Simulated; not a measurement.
Structure data:

```
Ti Co
1.0
     2.97369    0.00000    0.00000
     0.00000    2.97369    0.00000
     0.00000    0.00000    2.97369
Ti Co
1 1
Direct
  0.00000 0.00000 0.00000
  0.50000 0.50000 0.50000
```

Before looking at a picture, describe the arrangement of atoms.

It has the composition TiCo. Space group: Pm-3m (No. 221). Lattice: primitive cubic. Type of structure: caesium chloride (CsCl, B2) type. The cell holds 2 atoms (1 Ti, 1 Co), Z = 1. Ti is linked to eight Co in a cubic arrangement at 2.58 Å. The coordination shell of Co holds eight Ti in a cubic arrangement at 2.58 Å. Not all metal-metal contacts are counted. The bonds build a three-dimensional framework.

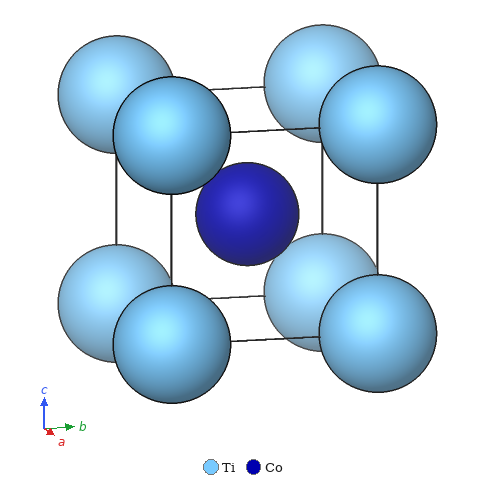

This spheres-only model is shown slightly off an axis. The lines enclose the conventional unit cell; boundary atoms appear with their images.

The structure comes from a structure as deposited in the Crystallography Open Database, with elements exchanged, so it need not be a known form of the compound. The geometry comes from a coarse first relaxation with DFT PBE, scalar-relativistic, plane waves, PAW.

Time and hardware: the PBE cell relaxation behind this (2 atoms in its input) took 9.4 s (wall time) on one thread (processor not recorded). The program was a development build.
